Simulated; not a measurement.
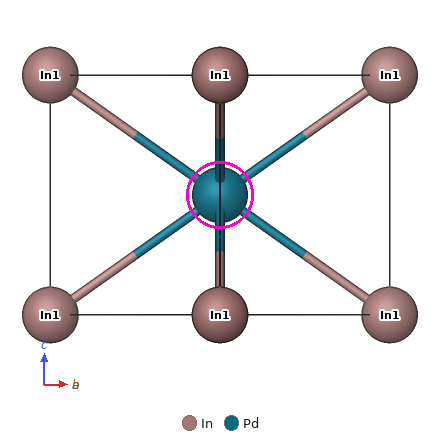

The system is InPd (Pm-3m, No. 221; 2 atoms in the cell); the picture shows the reference structure. Atom Pd2 is moved over a plane while all other atoms and the cell stay fixed (its periodic images move with it) (x, y and z along the cube axes). Coordinates scanned: (1) shift of Pd2 along the Cartesian direction [1 1 0]; (2) shift of Pd2 along z. The scan uses a 5 × 5 grid; 9 points were computed and 16 follow by symmetry. Points are written as (first, second). All energies are given in eV per cell relative to the lowest grid point. The reference cell is the one listed in the database, not relaxed at this level. These are results of DFT PBE, scalar-relativistic, plane waves, PAW, not measurements. Settings: cutoff 420 eV, k-mesh 14×14×14, gaussian smearing 0.15 eV, no spin polarisation.

Its coordinates:

```yaml
crystal:
  lattice:
    - [3.27188, 0.00000, 0.00000]
    - [0.00000, 3.27188, 0.00000]
    - [0.00000, 0.00000, 3.27188]
  atoms:
    - { symbol: In, position: [0.00000, 0.00000, 0.00000] }
    - { symbol: Pd, position: [0.50000, 0.50000, 0.50000] }
```

Range: shift of Pd2 along the Cartesian direction [1 1 0] from −0.450 to 0.450 Å; shift of Pd2 along z from −0.450 to 0.450 Å.

What landscape does the calculation give?

Answer. The lowest grid point is at (0.000 Å, 0.000 Å). No other kind of well shows on this grid. The highest grid point, (−0.450 Å, −0.450 Å), lies 1.48 eV above the lowest. Near the minimum the well is nearly round, with a curvature of about 4 eV/Å².

```csv
"second ↓, first →",−0.450,−0.225,0.000,0.225,0.450
0.450,1.48,0.65,0.42,0.65,1.48
0.225,0.77,0.25,0.11,0.25,0.77
0.000,0.53,0.11,0.00,0.11,0.53
−0.225,0.77,0.25,0.11,0.25,0.77
−0.450,1.48,0.65,0.42,0.65,1.48
```

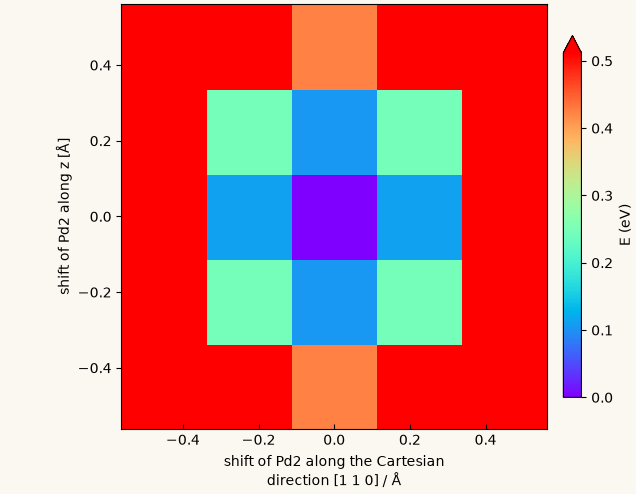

In the figure: one coloured cell a grid point, one colour for all values above the top of the scale.
